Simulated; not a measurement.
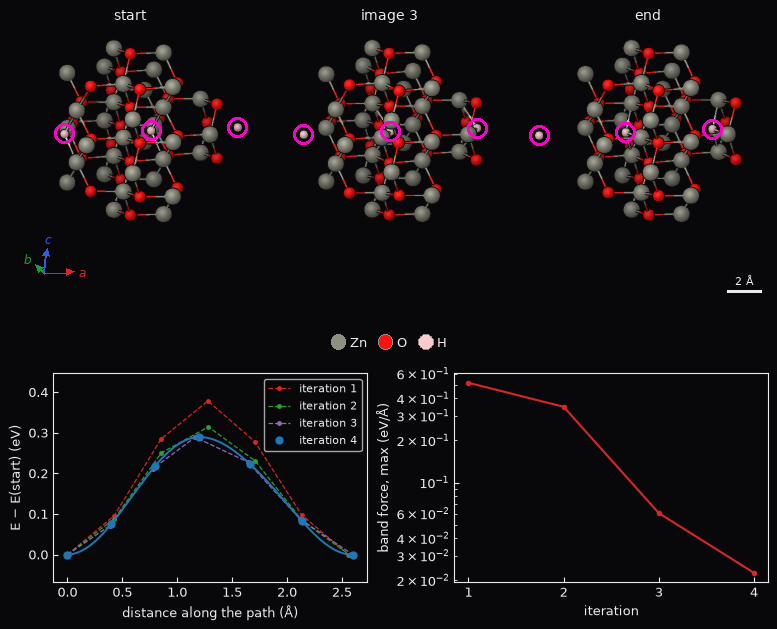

NEB run on a defect cell of composition Zn6HO6 (13 atoms in the cell). Images are numbered from 0 (start) to 6 (end). The plot follows the band through its iterations. The picture is a ball-and-stick view of the atoms within 5.5 Å of the middle of the path, seen slightly off an axis. The moving atom is ringed, with any periodic copies. Bonds to atoms that aren't drawn are left out.

Theory: DFT PBE, scalar-relativistic, plane waves, PAW. Run with plane-wave cutoff 420 eV; k-point mesh 3 × 3 × 3; Gaussian smearing 0.02 eV; spin collinear; 5 movable images; climbing image.

**Judge this run.**

The run is converged, with reservations. The band converged in 4 iterations. The largest component of the band force went from 0.52 to 0.023 eV/Å. The climbing image converged on the top of the path. Its curvatures weren't checked. The first iteration put the highest image at 0.378 eV. The two ends have the same energy, and the highest point, image 3, lies 0.290 eV above the start.

Limits of the set-up: the k-point mesh may be coarse for a cell with partly filled bands; the periodic images lie only 5.3 Å apart, so the values are limited by the cell's size.

A run of the PBE path search behind this (13 atoms in its input) took 6.8 min of wall time on 4 threads of Arm Neoverse V1, with a peak memory of 1.8 GiB. Launch command: `dft run input.yaml --threads 4 --pin off --max-ram 8192MiB --backend cpu --events-out ev --progress --plain --runs-dir out`. The host was shared with other jobs. The program was a development build.
